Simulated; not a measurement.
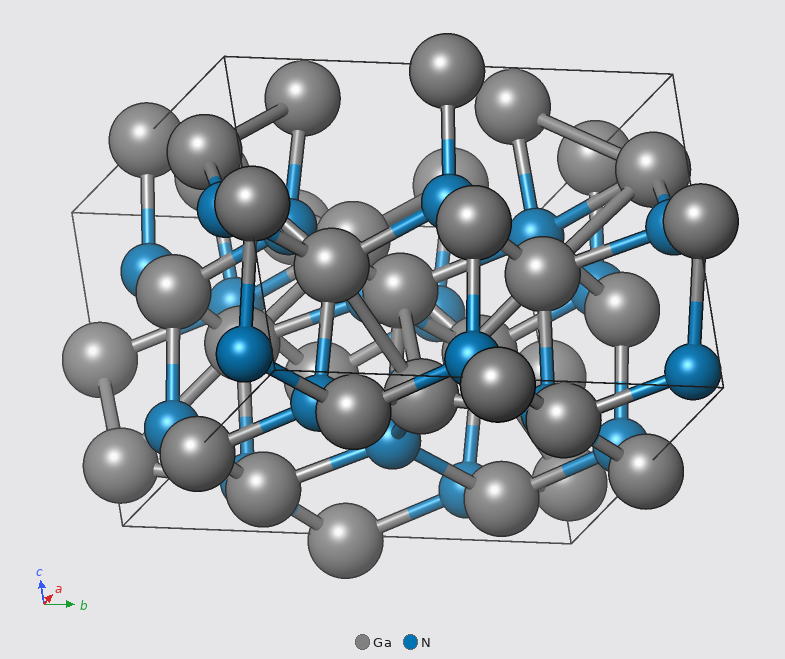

Ball-and-stick model, viewed from a general direction. The box is the conventional unit cell; atoms on or close to its faces, edges and corners are drawn wherever they repeat.

Give a description of the structure.

The solid is Ga$_{9}$N$_{8}$. The structure has Cm (No. 8) symmetry and a base-centred monoclinic lattice. Content of the cell: 18 Ga, 16 N (Z = 2). Neighbours within bonding distance: Ga 4 to 9 (mean 5.7) and N 4 to 5 (mean 4.4).

The starting point was a structure listed in the Materials Project, repeated into a supercell with a point defect put in. Later steps of the study changed the cell or its atoms. It was the input of a calculation with the program.

The PBE path search behind this (17 atoms in its input) took 7.3 min of wall time on 4 threads of Arm Neoverse V1, with a peak memory of 1.6 GiB. The host was shared, so the time is rough. The program was a development build.
